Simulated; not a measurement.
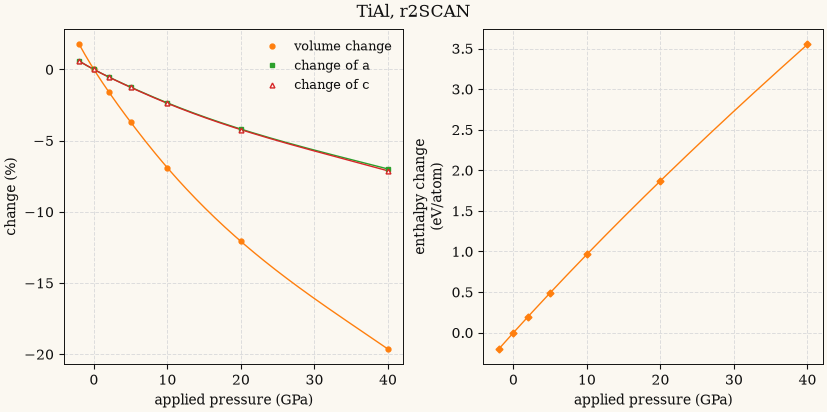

How it was computed, with an electronic-structure code: volume, enthalpy and cell of a crystal along a series of hydrostatic pressures at zero temperature, keeping its symmetry; changes are against the given cell; the k mesh follows the cell and the gap; plane waves with PAW datasets, Γ-centred k mesh; energies extrapolated to zero smearing. Level: r2SCAN, no spin polarisation.

| setting | value |
| --- | --- |
| wave cutoff | 500 eV |
| occupations | Gaussian |
| k mesh at zero pressure | 14×14×10 |
| smearing width at zero pressure | 0.1 eV |

Cell as given: a = 2.810 Å, b = 2.810 Å, c = 4.066 Å, α = 90.00°, β = 90.00°, γ = 90.00°; 2 atoms.

Volume change, change of a, change of c and enthalpy change against applied pressure for TiAl, space group P4/mmm (No. 123).

The change of b equals the change of a.

The volume change falls from 1.76 % at applied pressure −2 GPa to −19.64 % at 40 GPa. The change of a falls from 0.58 % at applied pressure −2 GPa to −6.99 % at 40 GPa. The change of c falls from 0.59 % at applied pressure −2 GPa to −7.12 % at 40 GPa. The enthalpy change rises from −0.20 eV/atom at applied pressure −2 GPa to 3.55 eV/atom at 40 GPa. The solid is metallic at every point.

One of the inputs:
```
crystal:
  lattice:
    - [2.7739462315, 0.0, 0.0]
    - [0.0, 2.7739462315, 0.0]
    - [0.0, 0.0, 4.0136260772]
  atoms:
    - { symbol: Ti, position: [0.5, 0.5, 0.5] }
    - { symbol: Al, position: [0.0, 0.0, 0.0] }
basis:
  ecutwfc: 500
kpoints:
  mp_grid: { grid: [14, 14, 10] }
hamiltonian:
  xc: r2scan
scf:
  occupations: { method: gaussian, width: 0.1 }
output:
  forces: true
  stress: true
  eigenvalues: true
  write_density: true
  write_potential: true
  elf: true
  volumetric_format: npy
relax:
  adjacent_minimum: "off"
  f_tol: 0.008
  max_steps: 50
  cell: { stress_tol: 0.08, p_target: 5.0 }
```

Command:
```bash
dft run input.yaml --threads 1 --pin off --max-ram 2560MiB --backend cpu --events-out ev --progress --plain --runs-dir out
```

Time and hardware: 7 timed runs behind this (inputs of 2 atoms) took 38 to 82 s of wall time each (median 76 s), on one thread of AMD EPYC (Zen 3) or Arm Neoverse V1. For example: r2SCAN cell relaxation, 38 s. The hosts were shared, so the times are rough. The program was a development build.
